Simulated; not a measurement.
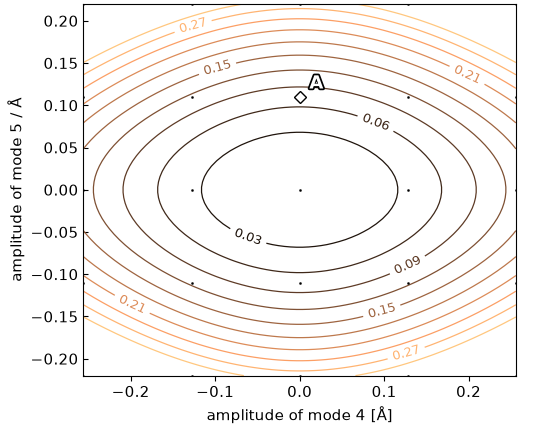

Cu (Cmcm, No. 63; 2 atoms in the cell). 
- The energy is mapped over two normal modes frozen in (zone-centre modes of the 2-atom cell of this scan).
- Coordinates scanned: (1) amplitude of mode 4 (99 cm⁻¹), largest displacement; (2) amplitude of mode 5 (163 cm⁻¹), largest displacement.
- Nothing is relaxed (the cell and all other modes fixed).
- The scan uses a 5 × 5 grid; 9 points were computed and 16 follow by symmetry.
- Points are written as (first, second).
- Energies: eV per cell, counted from the lowest grid point.
- Theory: DFT LDA, scalar-relativistic, plane waves, PAW. Settings: cutoff 520 eV, k-mesh 20×20×18 in the order of the run's cell vectors, gaussian smearing 0.15 eV, no spin polarisation.

Drawn: contour lines labelled in eV (none above 0.3), dots at the grid points, the point A. Between grid points the surface is interpolated.

> Is A at rest? If not, where is it pushed?

A, at (0.000 Å, 0.11 Å), is not a stationary point. The computed force is nearly zero along the first coordinate and 1.3 eV for each Å towards smaller values of the second coordinate.

PAW datasets: the set soft_1.

The run behind this (2 atoms in its input) took 16 min of wall time on 2 threads of Arm Neoverse N1. Launch command: `dft run input.yaml --threads 2 --pin off --max-ram 4096MiB --backend cpu --events-out ev --progress --plain --runs-dir out`. The host was shared with other jobs. The program was a development build.
